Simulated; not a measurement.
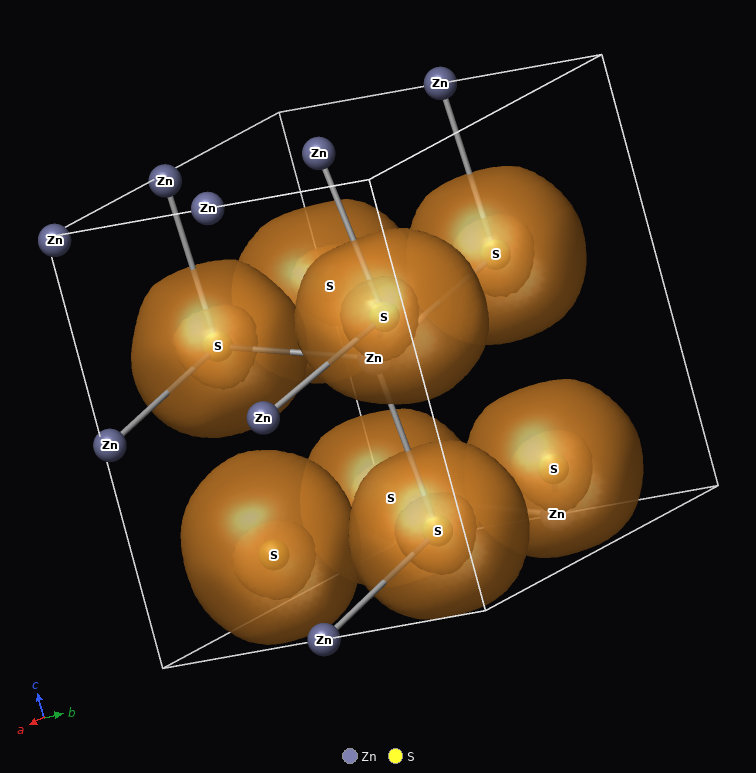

The picture shows: Zn7S8 (cell charge −2, with a compensating background) (cell with a defect). Isosurface of the ELF at 0.7 (orange), seen slightly off an axis. Only the valence region is drawn (cores and ρ < 0.01 e/Å³ removed). Sticks mark near contacts.

Method: DFT PBE, scalar-relativistic, plane waves, PAW.

Core electrons are frozen (PAW), and the valence fields are smoothed inside the atomic spheres.

### What do the ELF domains correspond to?

At this value the surface marks out eight regions wrapped around S (the valence shell of each), counted in one cell of 15 atoms. Any copies at cell faces, edges or corners count once.

Values along some short contacts:
Zn–S (2.31 Å): the ELF peaks at about 0.85 in the valence shell of S, 0.8 Å from its nucleus, and is about 0.60 at the midpoint. Zn–S (2.37 Å): the ELF peaks at about 0.90 in the valence shell of S, 0.8 Å from its nucleus, and is about 0.55 at the midpoint.

Time and hardware: the PBE relaxation behind this (15 atoms in its input) needed 2.8 s of wall time on 8 threads of Intel Xeon 6975P-C (Granite Rapids), with a peak memory of 0.85 GiB. The host was shared, and the program was a development build.
